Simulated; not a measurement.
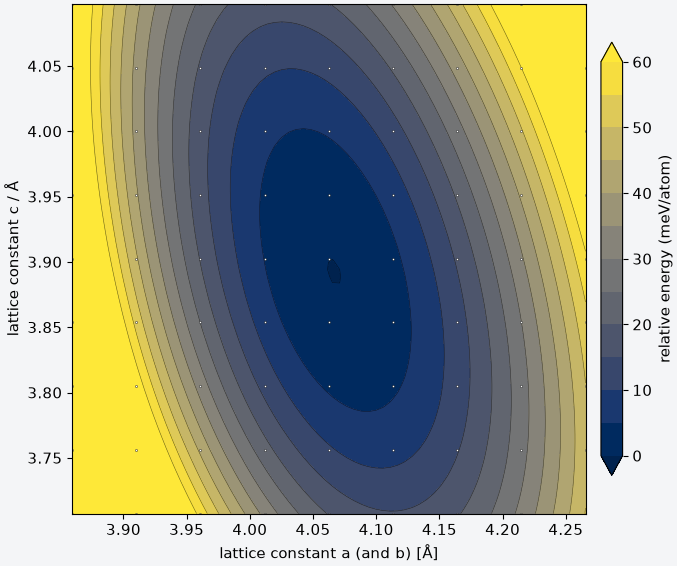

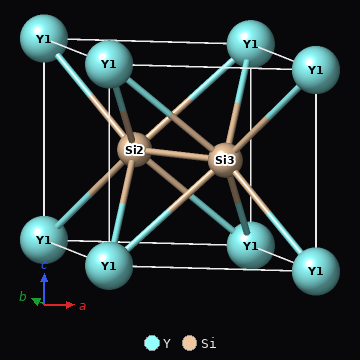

Energy landscape of YSi2 (P6/mmm, No. 191; 3 atoms in the cell). The energy is mapped over the lattice constants a and c of the conventional cell. Coordinates scanned: (1) lattice constant a (and b); (2) lattice constant c. Nothing is relaxed (symmetry fixes all fractional coordinates). The grid has 9 × 9 points. Points are written as (first, second). All energies are given in meV/atom relative to the lowest grid point. Computed with DFT PBEsol, scalar-relativistic, plane waves, PAW. Settings: cutoff 420 eV, k-mesh 12×12×10 in the order of the run's cell vectors, methfessel-paxton smearing 0.35 eV, no spin polarisation.

The picture shows filled contours, dots at the grid points, one colour for all values above the top of the scale. Between grid points the surface is interpolated. The second picture is the structure at the lowest point

Question: Summarise what can be read from the map.

Answer: The lowest grid point is at (4.062 Å, 3.902 Å). No other kind of well shows on this grid. The highest grid point, (3.859 Å, 3.707 Å), lies 145 meV/atom above the lowest. Round the minimum the valley is somewhat tilted: raising lattice constant a (and b) shifts the best value of lattice constant c downwards (coupling k₁₂/√(k₁₁k₂₂) about 0.4).

The whole map (81 points run) took 5.4 min on 1 thread of Arm Neoverse V2, on a shared host.
